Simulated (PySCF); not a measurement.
# C4H8: NMR shifts and spin-spin couplings

What NMR shifts and spin-spin couplings should C4H8 (`C=CCC`) show?

Computed with PySCF 2.14.0, with density-fitted response routines of our own, on a single molecule in the gas phase. Atoms count from 0, in the outputs and in this text.

**The experiment to reproduce.**

From Pretsch, Buehlmann, Badertscher, Structure Determination of Organic Compounds, 4th ed. (2009), for a solution: 13C shift of C2 against TMS 27.4 ppm; 13C shift of C3 against TMS 13.4 ppm; 1H shift of H7, H8 against TMS 2 ppm; 1H shift of H9, H10, H11 against TMS 1 ppm.

The runs below are set against these values where they give the same quantity.

### Step 1. The molecule as given

12 atoms, charge 0, multiplicity 1; geometry from: GFN2-xTB.

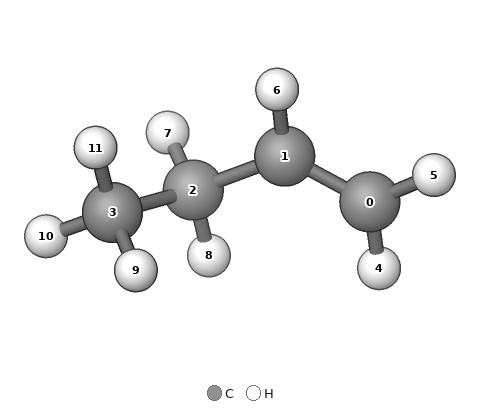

As it starts; carbon grey, hydrogen white, atoms numbered.

### Step 2. NMR shieldings: PBE0/pcSseg-1

What the job is given:

```
{"job": {"kind": "nmr", "xc": "PBE0", "basis": "pcSseg-1"}, "charge": 0, "multiplicity": 1}
C      1.877291     0.301138     0.568751
C      0.671244     0.681350     0.193053
C     -0.250472    -0.137420    -0.653273
C     -1.539774    -0.467889     0.098185
H      2.288846    -0.648969     0.268106
H      2.508183     0.919823     1.184259
H      0.277555     1.638957     0.510117
H     -0.500602     0.424781    -1.557785
H      0.247342    -1.061087    -0.953785
H     -1.316963    -1.042685     0.994272
H     -2.208425    -1.052733    -0.529282
H     -2.053027     0.444047     0.395484
```

With the program's defaults for keys left out, this is: GIAO PBE0/pcSseg-1 NMR shielding, non-relativistic, gas phase.

Log:

```text
coarse grid: 9304 points
cycle   1  E = -156.9367594074  dE =  2.404e-01  |g| = 3.561e-01  |ddm| = 2.831e+00
cycle   2  E = -156.9360143039  dE =  7.451e-04  |g| = 3.700e-01  |ddm| = 6.023e-01
cycle   3  E = -156.9723754322  dE = -3.636e-02  |g| = 1.965e-02  |ddm| = 3.080e-01
cycle   4  E = -156.9724025602  dE = -2.713e-05  |g| = 1.587e-02  |ddm| = 2.791e-02
cycle   5  E = -156.9724606717  dE = -5.811e-05  |g| = 4.889e-03  |ddm| = 1.482e-02
cycle   6  E = -156.9724665658  dE = -5.894e-06  |g| = 1.007e-03  |ddm| = 4.122e-03
final grid: 87808 points
cycle   7  E = -156.9972223665  dE = -2.383e-05  |g| = 7.317e-03  |ddm| = 1.940e-02
cycle   8  E = -156.9972200244  dE =  2.342e-06  |g| = 7.967e-03  |ddm| = 1.172e-02
cycle   9  E = -156.9972363826  dE = -1.636e-05  |g| = 4.920e-04  |ddm| = 6.174e-03
cycle  10  E = -156.9972364331  dE = -5.046e-08  |g| = 2.167e-04  |ddm| = 5.274e-04
cycle  11  E = -156.9972364445  dE = -1.136e-08  |g| = 5.294e-05  |ddm| = 1.797e-04
cycle  12  E = -156.9972364451  dE = -6.580e-10  |g| = 1.332e-05  |ddm| = 4.980e-05
converged SCF energy = -156.9972364451

GIAO shielding tensors (ppm)
atom      isotropic    diamagn.    paramagn.     s11        s22        s33       span
  0 C       66.695     254.087    -187.392    -44.265     87.649    156.702    200.966
  1 C       36.760     256.938    -220.178    -87.898     44.137    154.041    241.939
  2 C      152.807     246.858     -94.051    142.471    146.583    169.365     26.894
  3 C      169.570     247.653     -78.083    158.696    164.466    185.547     26.851
  4 H       26.336      31.572      -5.236     23.129     25.817     30.061      6.933
  5 H       26.516      29.650      -3.134     23.699     25.534     30.314      6.616
  6 H       25.564      32.140      -6.576     23.181     25.124     28.387      5.207
  7 H       29.453      30.456      -1.003     25.623     28.038     34.697      9.074
  8 H       29.725      31.902      -2.176     26.086     29.066     34.024      7.938
  9 H       30.837      30.360       0.477     27.085     29.152     36.273      9.187
 10 H       30.492      29.255       1.237     26.360     27.773     37.344     10.984
 11 H       30.641      30.191       0.450     26.875     28.764     36.284      9.408
```

Run time: 5.2 s. Hardware: 1 thread, shared host.

The references, computed at this level on geometries of the same kind, shield at (ppm): 1H TMS 31.72, 13C TMS 186.9. Their shielding less the atom's gives the shift. The references are single molecules in the gas phase. Atoms listed in one row are averaged.

```csv
atoms,environment,σ (ppm),δ (ppm),δ scaled to CDCl3,measured
C1,alkene CH,36.8,150.2,144.6,–
C0,terminal =CH2 carbon,66.7,120.2,115.4,–
C2,allylic sp3 CH2,152.8,34.1,31.4,27.4
C3,methyl carbon,169.6,17.4,15.0,13.4
H6,hydrogen on an alkene CH,25.56,6.15,5.91,–
H4,hydrogen on a terminal =CH2 carbon,26.34,5.38,5.18,–
H5,hydrogen on a terminal =CH2 carbon,26.52,5.20,5.01,–
"H7, H8",hydrogen on an allylic sp3 CH2,29.59,2.13,2.11,2.00
"H9, H10, H11",hydrogen on a methyl carbon,30.66,1.06,1.10,1.00
```

The scaled column applies a straight-line fit of computed shieldings to shifts measured in CDCl3 (root-mean-square error 0.16 ppm for H, 1.9 ppm for C).

Measured values: solution, not stated per compound (mostly CDCl3 or CCl4); Pretsch, Buehlmann, Badertscher, Structure Determination of Organic Compounds, 4th ed. (2009), against TMS.

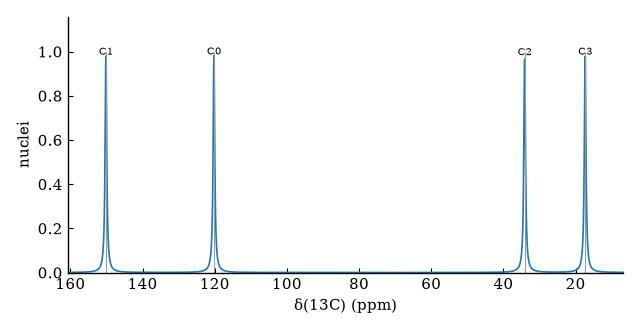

13C lines at the computed shifts, without couplings. Lines are broadened to a width of 0.53 ppm (Lorentzian).

The run also stored atomic charges by several schemes (e):

```csv
atoms,Mulliken,IAO,Hirshfeld,ESP fit
C0,-0.15,-0.33,-0.11,-0.52
C1,-0.24,-0.13,-0.04,-0.17
C2,-0.22,-0.25,-0.07,0.24
C3,-0.29,-0.41,-0.12,-0.25
```

ESP fit charges:

```csv
atom,value (e)
C0,-0.52
C1,-0.17
C2,0.24
C3,-0.25
H4,0.21
H5,0.20
H6,0.14
H7,-0.02
H8,-0.01
H9,0.08
H10,0.05
H11,0.06
```

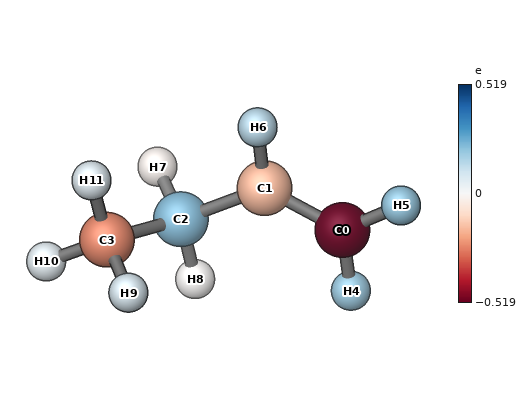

ESP fit charges, as colours on the atoms.

Mayer bond orders: C0–C1 1.99, C1–C2 1.03, C2–C3 1.04.

### Step 3. Spin-spin couplings: B3LYP/pcJ-1

Settings changed since step 2:

```diff
@@ -1,2 +1,2 @@
-{"job": {"kind": "nmr", "xc": "PBE0", "basis": "pcSseg-1"}, "charge": 0, "multiplicity": 1}
+{"job": {"kind": "j", "xc": "B3LYP", "basis": "pcJ-1"}, "charge": 0, "multiplicity": 1}
 C      1.877291     0.301138     0.568751
```

Method: B3LYP/pcJ-1 indirect spin-spin coupling, non-relativistic, gas phase.

Log:

```text
coarse grid: 9304 points
cycle   1  E = -157.1542782572  dE =  1.881e-01  |g| = 4.237e-01  |ddm| = 2.536e+00
cycle   2  E = -157.1416284315  dE =  1.265e-02  |g| = 4.806e-01  |ddm| = 7.274e-01
cycle   3  E = -157.2026230488  dE = -6.099e-02  |g| = 2.829e-02  |ddm| = 3.952e-01
cycle   4  E = -157.2026160649  dE =  6.984e-06  |g| = 2.752e-02  |ddm| = 4.138e-02
cycle   5  E = -157.2027960410  dE = -1.800e-04  |g| = 6.551e-03  |ddm| = 2.276e-02
cycle   6  E = -157.2028061737  dE = -1.013e-05  |g| = 1.498e-03  |ddm| = 5.379e-03
cycle   7  E = -157.2028066904  dE = -5.167e-07  |g| = 2.792e-04  |ddm| = 1.224e-03
final grid: 87808 points
cycle   8  E = -157.2369867790  dE = -7.915e-05  |g| = 5.897e-03  |ddm| = 1.596e-02
cycle   9  E = -157.2369833554  dE =  3.424e-06  |g| = 6.896e-03  |ddm| = 9.587e-03
cycle  10  E = -157.2369955947  dE = -1.224e-05  |g| = 7.257e-04  |ddm| = 5.428e-03
cycle  11  E = -157.2369956235  dE = -2.882e-08  |g| = 6.422e-04  |ddm| = 9.470e-04
cycle  12  E = -157.2369957272  dE = -1.037e-07  |g| = 5.195e-05  |ddm| = 4.456e-04
cycle  13  E = -157.2369957278  dE = -5.917e-10  |g| = 1.451e-05  |ddm| = 4.885e-05
converged SCF energy = -157.2369957278

Indirect spin-spin couplings (Hz)
  i      j    bonds     total        FC       PSO       DSO        SD
  0 C    1 C    1     78.145    87.925    -9.917     0.137         -
  0 C    2 C    2      1.083     1.464    -0.327    -0.053         -
  0 C    3 C    3      3.758     3.675     0.145    -0.062         -
  0 C    4 H    1    160.588   159.468     0.539     0.581         -
  0 C    5 H    1    162.653   161.530     0.581     0.543         -
  0 C    6 H    2      1.813     3.571    -1.186    -0.572         -
  0 C    7 H    3      6.545     6.679     0.292    -0.426         -
  0 C    8 H    3      7.099     7.451    -0.348    -0.004         -
  0 C    9 H    4     -0.314    -0.292     0.045    -0.067         -
  0 C   10 H    4      0.720     0.720     0.349    -0.349         -
  0 C   11 H    4     -0.211    -0.206     0.283    -0.287         -
  1 C    2 C    1     42.617    43.859    -1.441     0.199         -
  1 C    3 C    2     -2.344    -2.128    -0.222     0.006         -
  1 C    4 H    2     -1.360     0.615    -1.431    -0.544         -
  1 C    5 H    2     -0.893     0.946    -1.268    -0.571         -
  1 C    6 H    1    157.288   156.263     0.221     0.804         -
  1 C    7 H    2     -7.118    -7.038     0.061    -0.141         -
  1 C    8 H    2     -3.698    -3.332    -0.193    -0.173         -
  1 C    9 H    3      2.308     2.263     0.006     0.039         -
  1 C   10 H    3     11.246    11.275     0.408    -0.437         -
  1 C   11 H    3      3.480     3.515    -0.075     0.040         -
  2 C    3 C    1     33.312    33.239    -0.091     0.164         -
  2 C    4 H    3      8.438     8.600    -0.138    -0.025         -
  2 C    5 H    3     12.518    12.616     0.405    -0.503         -
  2 C    6 H    2      5.289     5.444     0.110    -0.266         -
  2 C    7 H    1    132.241   130.429     1.012     0.800         -
  2 C    8 H    1    134.030   132.321     0.884     0.825         -
  2 C    9 H    2     -3.807    -3.849     0.245    -0.203         -
  2 C   10 H    2     -2.993    -3.015     0.243    -0.221         -
  2 C   11 H    2     -3.866    -3.932     0.280    -0.213         -
  3 C    4 H    4     -1.795    -1.772     0.159    -0.182         -
  3 C    5 H    4     -1.715    -1.712     0.296    -0.299         -
  3 C    6 H    3      2.966     2.965     0.059    -0.059         -
  3 C    7 H    2     -5.762    -5.786     0.259    -0.235         -
  3 C    8 H    2     -3.094    -3.104     0.243    -0.233         -
  3 C    9 H    1    134.381   132.635     1.154     0.592         -
  3 C   10 H    1    131.528   129.718     1.245     0.565         -
  3 C   11 H    1    132.079   130.265     1.222     0.592         -
  4 H    5 H    2      0.650     0.405     3.860    -3.615         -
  4 H    6 H    3     17.429    17.994     2.846    -3.411         -
  4 H    7 H    4     -2.663    -2.509     1.121    -1.275         -
  4 H    8 H    4     -0.563    -0.556    -1.527     1.520         -
  4 H   10 H    5     -0.356    -0.277     0.836    -0.915         -
  5 H    6 H    3     11.199    11.676     0.297    -0.774         -
  5 H    7 H    4     -2.204    -2.067     1.584    -1.721         -
  5 H    8 H    4     -0.289    -0.103     1.570    -1.756         -
  5 H    9 H    5      0.156     0.238     0.688    -0.771         -
  6 H    7 H    3      4.210     4.276     0.583    -0.649         -
  6 H    8 H    3     11.400    11.548     2.845    -2.993         -
  6 H    9 H    4     -0.287    -0.202     0.608    -0.693         -
  6 H   10 H    4     -0.227    -0.159     1.562    -1.630         -
  6 H   11 H    4     -0.219    -0.249    -1.001     1.031         -
  7 H    8 H    2    -12.842   -12.965     2.481    -2.358         -
  7 H    9 H    3     15.876    15.974     2.869    -2.967         -
  7 H   10 H    3      4.472     4.585     0.479    -0.593         -
  7 H   11 H    3      4.026     4.120     0.529    -0.623         -
  8 H    9 H    3      4.443     4.550     0.467    -0.575         -
  8 H   10 H    3      3.400     3.522     0.459    -0.582         -
  8 H   11 H    3     15.326    15.427     2.844    -2.945         -
  9 H   10 H    2    -13.203   -13.269     2.890    -2.823         -
  9 H   11 H    2    -13.177   -13.260     2.813    -2.731         -
 10 H   11 H    2    -13.451   -13.535     2.917    -2.833         -
```

Wall time 9.9 s (1 thread, shared host).

Couplings of 1 Hz or more, nine at most for each number of bonds, with means over like pairs (isotopes 13C, 1H):

```csv
pair,bonds,J (Hz),Fermi contact (Hz),dihedral (°)
C0–H5,1,162.7,161.5,–
C0–H4,1,160.6,159.5,–
C1–H6,1,157.3,156.3,–
C2–H7,1,133.1,131.4,–
C3–H9,1,132.7,130.9,–
C0–C1,1,78.1,87.9,–
C1–C2,1,42.6,43.9,–
C2–C3,1,33.3,33.2,–
H9–H10,2,-13.3,-13.4,–
H7–H8,2,-12.8,-13.0,–
C1–H7,2,-5.4,-5.2,–
C2–H6,2,5.3,5.4,–
C3–H7,2,-4.4,-4.4,–
C2–H9,2,-3.6,-3.6,–
C1–C3,2,-2.3,-2.1,–
C0–H6,2,1.8,3.6,–
C1–H4,2,-1.4,0.6,–
H4–H6,3,17.4,18.0,180
C2–H5,3,12.5,12.6,-180
H5–H6,3,11.2,11.7,-1
C2–H4,3,8.4,8.6,1
H7–H9,3,7.9,8.0,–
H6–H7,3,7.8,7.9,–
C0–H7,3,6.8,7.1,–
C1–H9,3,5.7,5.7,–
C0–C3,3,3.8,3.7,118
C3–H4,4,-1.8,-1.8,–
C3–H5,4,-1.7,-1.7,–
H4–H7,4,-1.6,-1.5,–
H5–H7,4,-1.2,-1.1,–
```

The spin-dipole term was not solved, so all couplings lack that part.

Shifts (PBE0/pcSseg-1, scaled to CDCl3) and these couplings together give the proton spectrum at 300 MHz below. H–H couplings in it are scaled by factors fitted to measured ones, so they differ from the table.

1H NMR δ 5.91 (ddt, J = 16.0, 10.3, 7.1 Hz, 1H), 5.18 (dt, J = 16.0, 1.6 Hz, 1H), 5.01 (dt, J = 10.3, 1.2 Hz, 1H), 2.11 (quint of t, J = 7.2, 1.4 Hz, 2H), 1.10 (t, J = 7.3 Hz, 3H). The letters are first-order; like nuclei with unlike couplings give more lines.

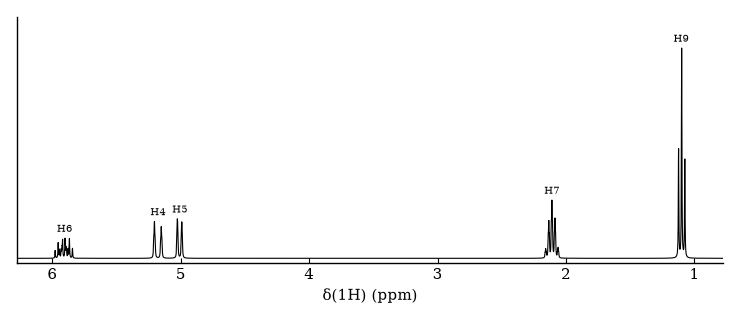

Simulated proton spectrum at 300 MHz, by exact diagonalisation of each spin system; lines 1.2 Hz wide, exchangeable protons uncoupled.

### Step 4. Results

| quantity | value |
| --- | --- |
| 13C shifts against TMS (PBE0/pcSseg-1) | 150.2, 120.2, 34.1, 17.4 ppm |
| 1H shifts against TMS (PBE0/pcSseg-1, means over atoms taken as alike) | 6.15, 5.38, 5.20, 2.13, 1.06 ppm |
| measured, and computed on the same scale | C2 δ 27.4, 34.1; C3 δ 13.4, 17.4; H7 δ 2.00, 2.13; H9 δ 1.00, 1.06 ppm |
| largest coupling of the table (B3LYP/pcJ-1) | 1J(C,H) C0–H5, 162.7 Hz |

The most deshielded carbon is C1 (alkene CH), at 150.2 ppm: as expected for a trigonal carbon in a double bond. The most deshielded hydrogen is H6 (hydrogen on an alkene CH), at 6.15 ppm: olefinic region. At PBE0/pcSseg-1: Shielding is most anisotropic at C1 (span 242 ppm, paramagnetic term -220 ppm). 2 measured 13C shifts can be compared: mean absolute error 5.3 ppm, mean signed error +5.3 ppm. 2 measured 1H shifts can be compared: mean absolute error 0.09 ppm, mean signed error +0.09 ppm. Vibration, temperature and solvent are missing from the calculation, and it holds one conformer, so part of the miss against the measured shifts is not the functional's. In the run at B3LYP/pcJ-1, the largest coupling of the table is C0–H5, 162.7 Hz, of which the Fermi-contact term gives 161.5 Hz. Couplings across rotatable bonds belong to this one conformer; where others are populated, the observed values are averages.
